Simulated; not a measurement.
```
W
1.0
    -2.00586    4.00539    2.03100
     2.02971    0.01106    2.03272
     2.04222    0.02530   -2.04523
W
2
Direct
  0.00000 0.99861 0.00000
  0.50000 0.49861 0.00000
```

Space group P-1; changed on purpose from its base cell (cell strained at random at fixed volume); computed pressure about −13 GPa in this cell.

These are results of Kohn-Sham DFT of a periodic cell, PBEsol, built-in PAW, not measurements.

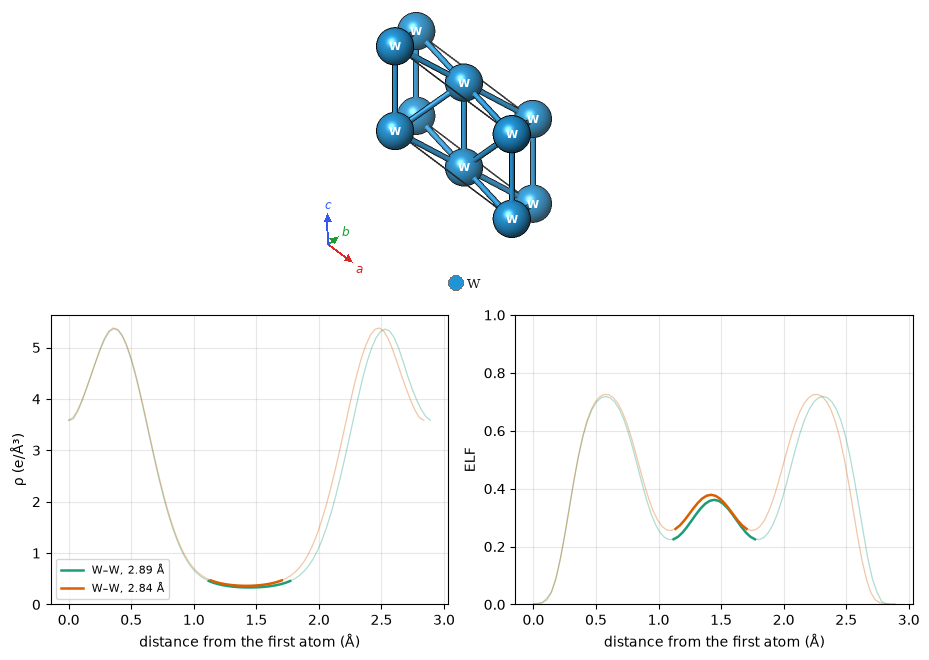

W. Valence pseudo-density and ELF along straight lines between neighbouring atoms. Thin, pale parts lie inside the atomic spheres. The structure is drawn too.

Core electrons are frozen (PAW), and the valence fields are smoothed inside the atomic spheres.

Question: What can be read from the curves?

Answer: W–W (2.89 Å): the density is about 0.33 e/Å³ at the midpoint; the ELF is about 0.35 at the midpoint.
W–W (2.84 Å): ρ is about 0.36 e/Å³ halfway; the ELF is about 0.40 at the midpoint.

A run of the PBEsol single point behind this took 13 s of wall time on one thread of Intel Xeon at 2.3 GHz, with a peak memory of 0.44 GiB. The host was shared, so the time is rough. The program was a development build.
